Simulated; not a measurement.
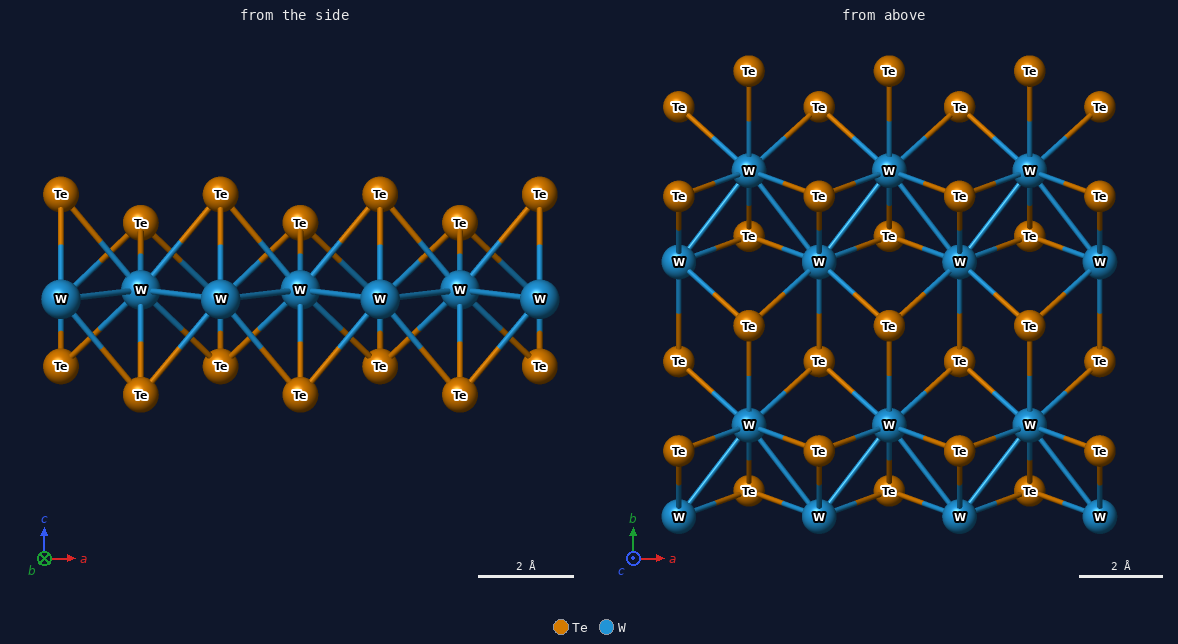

A ball-and-stick picture of a periodic slab, seen from the side and from above. The surface normal points up in side views; the vacuum is left out. 3×2 cells are drawn in the plane, with atoms at the edges repeated.

The cell holds 4 Te, 2 W.

Question: Are the two faces alike, and what ends them?

Answer: The top face ends in Te, the bottom face in Te. The two faces are alike.

Question: Estimate the thickness.

Answer: About 4.2 Å from the lowest to the highest atom.

Question: Give the sequence of planes from the top.

Answer: Five planes: Te / Te / W / Te / Te.

Question: What does the bonding look like?

Answer: The coordination shell of Te holds three W in a trigonal pyramidal arrangement at about 2.7 to 2.8 Å. W bonds to six Te and two W (about 2.7 to 2.8 Å to Te, 2.8 Å to W). Some metal-metal contacts may not be counted. The contacts within bonding distance build Te2W layers parallel to the surface.

The structure was taken from a structure based on an entry of the Crystallography Open Database, from which a slab or single sheet was cut. The cell was then strained or its atoms displaced on purpose. The atoms were relaxed in a fixed cell with DFT PBE+D3(BJ), scalar-relativistic, plane waves, PAW.

The PBE+D3(BJ) relaxation behind this (6 atoms in its input) took 64 s on 4 threads of Intel Xeon 6975P-C (Granite Rapids), with a peak memory of 1.9 GiB. The command was `dft run input.yaml --threads 4 --pin off --max-ram 10240MiB --backend cpu --events-out ev --progress --plain --runs-dir out`. The host was shared, and the program was a development build.
